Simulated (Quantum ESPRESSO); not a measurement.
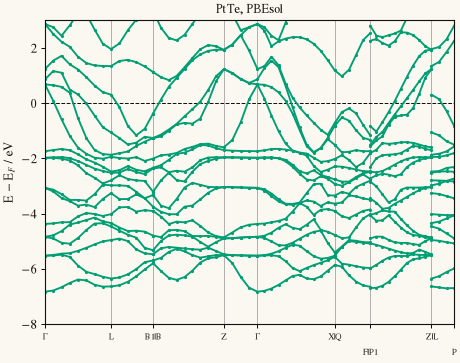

Band structure of PtTe, space group R-3m (No. 166), 4 atoms in the primitive cell (a = 3.963 Å, c = 19.983 Å (hexagonal axes)). Quantum ESPRESSO 7.5; PBEsol, GBRV 1.5 PBEsol, no spin polarisation, no spin-orbit coupling, 8×8×8 k mesh, 612 eV cutoff, Fermi-Dirac smearing of 0.05 eV. Energies are counted from the Fermi level.

A metal: 4 bands cross the Fermi level along this path. Bands cross the Fermi level on Γ–L, L–B1, B–Z, Z–Γ, Γ–X, P1–Z and L–P, and not on Q–F. At Γ the nearest levels lie 1.74 eV below and 0.68 eV above the Fermi level.

Spin-orbit coupling is left out, which matters for Pt and Te. Bands are joined in order of energy, so crossings between the computed points show as kinks or gaps. In reduced coordinates of the cell that was run, L is (0.5, 0, 0), B1 is (0.5, 0.186, −0.186), B is (0.814, 0.5, 0.186), Z is (0.5, 0.5, 0.5), X is (0.343, 0, −0.343), Q is (0.657, 0.343, 0), F is (0.5, 0.5, 0), P1 is (0.657, 0.657, 0.186) and P is (0.814, 0.343, 0.343).

Cost: the PBEsol band structure behind this (4 atoms in its input) took 4.1 min of wall time on 2 MPI ranks of Arm Neoverse V2. The host was shared with other jobs.
